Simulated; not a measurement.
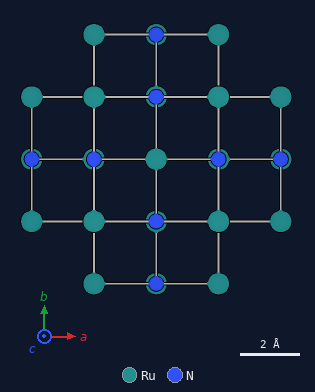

This is the input geometry for a relaxation of crystalline RuN (a generated structure, set up in Fm-3m) (coarse preliminary run). Style: ball-and-stick. Shown: the conventional cell (4 times the calculation's cell), along the c axis. Lengths and directions refer to the drawn axes.

Case: Zr → Ru on all its sites, cell and atoms relaxed.

Theory: DFT PBE, scalar-relativistic, plane waves, PAW.

Input
```yaml
crystal:
  lattice:
    - [0.0, 2.1154031724, 2.1154031724]
    - [2.1154031724, 0.0, 2.1154031724]
    - [2.1154031724, 2.1154031724, 0.0]
  atoms:
    - { symbol: Ru, position: [0.5, 0.5, 0.5], spin: 0.25 }
    - { symbol: "N", position: [0.0, 0.0, 0.0] }
basis:
  ecutwfc: 420
kpoints:
  mp_grid: { grid: [8, 8, 8] }
hamiltonian:
  xc: pbe
scf:
  occupations: { method: gaussian, width: 0.1 }
output:
  forces: true
  stress: true
  eigenvalues: true
  populations: true
magnetization:
  spin_polarized: true
relax:
  adjacent_minimum: "off"
  f_tol: 0.05
  max_steps: 60
  cell: { stress_tol: 0.5 }
```

Launched with:
```bash
dft run input.yaml --threads 1 --pin off --max-ram 2560MiB --backend cpu --events-out ev --progress --plain --runs-dir out
```

Question: Where does the relaxation end?

Answer: The energy falls by 60.0 meV per cell of the calculation in 3 accepted moves (5 points after the start). All forces vanish by symmetry, so only the cell relaxes. The pressure goes from 17.74 to −0.04 GPa. At 2 points the geometry stayed and the basis and grid were re-selected for the new cell (energy shift of 4.6 meV per cell of the calculation at most each time). No atom moves by more than 0.005 Å relative to the cell. The volume changes by +6.1 %, with a = b = c 4.231 → 4.315 Å (+2.0 %). Some distances before and after: Ru1–N2 2.115 → 2.157 Å. The space group stays Fm-3m (No. 225).

The end point in the same view:

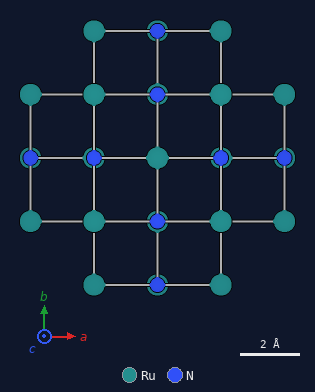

Time and hardware: the PBE cell relaxation behind this (2 atoms in its input) needed 9.7 s on one thread of Arm Neoverse V2, with a peak memory of 0.28 GiB. The host was shared, and the program was a development build.
